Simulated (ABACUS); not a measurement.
**CSO: 7 runs along one coordinate**

System: CSO (Cm, 3 atoms in the cell).
Method: Kohn-Sham DFT of a periodic cell, PBEsol, PseudoDojo NC SR 0.4.1 PBEsol standard, no spin polarisation (ABACUS 3.10.1).

The 7 runs differ only in the geometry, by an even scaling of the cell at fixed fractional positions. The structure derives from a Materials Project entry.

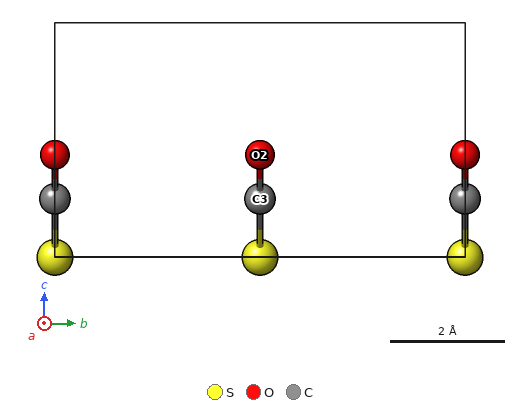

Figure 1. The structure of run 4 (ball-and-stick view of the cell 2 times as large as that of the calculation, set on its symmetry axes, along the a axis; atoms are numbered from 1 in the order of the input). An atom can appear more than once, as a periodic image.

## Input file of run 4
```
INPUT_PARAMETERS
suffix              CSO
calculation         scf
basis_type          pw
pseudo_dir          ./
symmetry            1
dft_functional      pbesol
ecutwfc             84
pseudo_rcut         7
nspin               1
nbands              12
ks_solver           dav
smearing_method     fd
smearing_sigma      0.00367493
scf_thr             1e-08
scf_nmax            100
mixing_type         broyden
mixing_beta         0.7
cal_force           1
cal_stress          1
kpar                4
```

## File STRU of run 4
```
ATOMIC_SPECIES
S 32.0600 S.upf
O 15.9990 O.upf
C 12.0110 C.upf

LATTICE_CONSTANT
1.8897261246

LATTICE_VECTORS
2.6007160000 -3.6278610000 0.0000000000
2.6007160000 3.6278610000 0.0000000000
-0.9309900000 0.0000000000 4.1416230000

ATOMIC_POSITIONS
Direct

S
0.0
1
0.3116820000 0.3116820000 0.9985050000 1 1 1

O
0.0
1
0.7837420000 0.7837420000 0.4364290000 1 1 1

C
0.0
1
0.5803870000 0.5803870000 0.2483450000 1 1 1
```

## File KPT of run 4
```
K_POINTS
0
Gamma
7 7 7 0 0 0
```

Command:
```bash
OMP_NUM_THREADS=1 mpirun -np 4 abacus > log
```

Lattice vectors (Å) and fractional positions of run 4:
```
   2.600716   -3.627861    0.000000
   2.600716    3.627861    0.000000
  -0.930990    0.000000    4.141623
S   0.311682  0.311682  0.998505
O   0.783742  0.783742  0.436429
C   0.580387  0.580387  0.248345
```

Run 2 differs from it as follows:
```diff
-2.6007160000 -3.6278610000 0.0000000000
-2.6007160000 3.6278610000 0.0000000000
--0.9309900000 0.0000000000 4.1416230000
+2.5655668804 -3.5788298409 0.0000000000
+2.5655668804 3.5788298409 0.0000000000
+-0.9184075116 0.0000000000 4.0856482600
```

## Results, with one run withheld

```tsv
run	volume per atom (Å³)	free energy per atom, from the lowest run given (meV)	pressure (GPa)	gap on the mesh (eV)
1	24.488	13.01	3.50	5.04
2	25.009	?	?	?
3	25.530	0.00	0.56	4.95
4	26.051	0.21	−0.70	4.90
5	26.572	4.33	−1.85	4.85
6	27.093	12.01	−2.89	4.80
7	27.614	22.91	−3.83	4.76
```

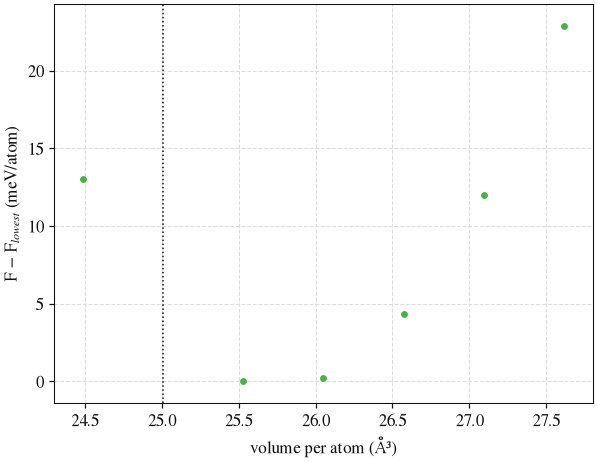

Figure 2. Free energy per atom of the runs given; the dotted line marks run 2.

Estimate the energy of run 2 from the others.

A cubic polynomial in V^(−2/3) (the Birch–Murnaghan form), fitted to the 6 runs given, misses them by under 0.01 meV per atom. With x = V^(−2/3) − 0.11339 Å⁻², it reads F = 0.94108 − 2168.8 x + 8.6727e+05 x² − 5.1759e+05 x³ (meV per atom). At run 2 it gives 4.12 meV per atom, and the run itself gives 4.12. The slope of the fit gives a pressure −dF/dV of 1.98 GPa there, and the run prints 1.96 GPa. The fit has its minimum at 25.762 Å³ per atom, where V d²F/dV² gives 62.9 GPa. Cell shape and fractional positions are held, so this is the stiffness under even scaling; the relaxed bulk modulus wasn't computed and can be far lower in a crystal of layers, chains or molecules like this one. The gap on the mesh goes, without turning, from 5.04 eV in run 1 to 4.76 eV in run 7; run 2 has 4.99 eV. These are gaps of this functional on this mesh, which can miss the band edges; they aren't the measured gap.

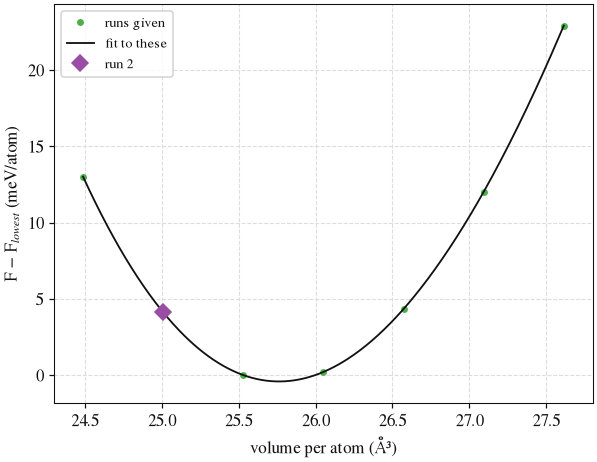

Figure 3. The fit and the withheld run.

## Some lines of the output (run 2)
```
[...]
                             Volume (A^3) = 75.0265
 E_Fermi        -0.0173200338        -0.2356511498
 E_Fermi        0.0787013278         1.0707864984
 E_Fermi        0.0414454206         0.5638938758
 E_Fermi        0.0483828872         0.6582829515
 E_Fermi        0.0514004031         0.6993383611
 E_Fermi        0.0289690728         0.3941444565
 E_Fermi        0.0294406806         0.4005610091
 E_KS(sigma->0) -66.9509295102       -910.9141277350
 E_Fermi        0.0295742656         0.4023785258
 final etot is -910.91412774 eV
 EFERMI = 0.40237852576 eV
 TOTAL-PRESSURE: 19.575856 KBAR
 !FINAL_ETOT_IS -910.9141277350199744 eV
```

Time and hardware: 7 timed runs behind this (PBEsol equation of state; inputs of 3 atoms) took 34 to 48 s of wall time each (median 39 s), on 4 MPI ranks of Intel Xeon Platinum 8488C (Sapphire Rapids). The hosts were shared with other jobs.
